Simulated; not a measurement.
System: HfO2, space group Pca2_1 (No. 29), 12 atoms in the cell. The cell is scaled at fixed shape and fractional positions. At 11.17 Å³/atom, a = 5.25 Å, b = 5.04 Å, c = 5.07 Å, α = 90.00°, β = 90.00°, γ = 90.00°. Level of theory: revPBE, built-in PAW, no spin polarisation, no spin-orbit coupling, 5×6×5 k mesh, 420 eV cutoff, Fermi-Dirac smearing of 0.05 eV.

At 11.17 Å³/atom the lowest conduction levels at the points plotted lie 4.55 eV (X) and 4.98 eV (Γ) above the valence top at Γ.

Q: How does each level move from 10.30 Å³/atom to 11.61 Å³/atom?

A: X falls by 0.43 eV and Γ falls by 0.53 eV. Straight lines against ln V have slopes of −3.6 eV at X and −4.4 eV at Γ. The lowest is the one at X, over the whole range.

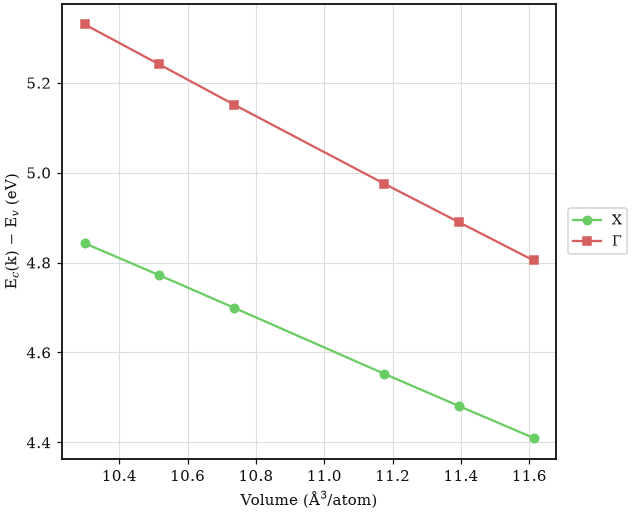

Lowest conduction level at each named k point, counted from the valence-band top at Γ. In reduced coordinates of the cell that was run, X is (0, 0.5, 0).

| volume | X (eV) | Γ (eV) |
| --- | --- | --- |
| 10.30 Å³/atom | 4.84 | 5.33 |
| 10.52 Å³/atom | 4.77 | 5.24 |
| 10.74 Å³/atom | 4.70 | 5.15 |
| 11.17 Å³/atom | 4.55 | 4.98 |
| 11.39 Å³/atom | 4.48 | 4.89 |
| 11.61 Å³/atom | 4.41 | 4.80 |

The smallest gap over all k points computed is 4.75, 4.68, 4.61, 4.48, 4.41 and 4.34 eV in turn; it lies up to 0.09 eV under the lowest value plotted. Spin-orbit coupling is left out, which matters for Hf. The PAW data sets were made with another functional. LDA, GGA and most meta-GGA functionals understate gaps. The usual form of HfO2 is monoclinic. A mesh with an odd division misses points of the zone boundary, where a smaller gap can lie.

Cost: 6 timed runs behind this (revPBE single point; inputs of 12 atoms) needed 20 to 31 s of wall time each (median 26 s), on 2 threads of Arm Neoverse V2. Launch command: `dft run input.yaml --threads 2 --pin off --max-ram 5120MiB --backend cpu --events-out ev --progress --plain --runs-dir out`. The hosts were shared, so the times are rough. The program was a development build.
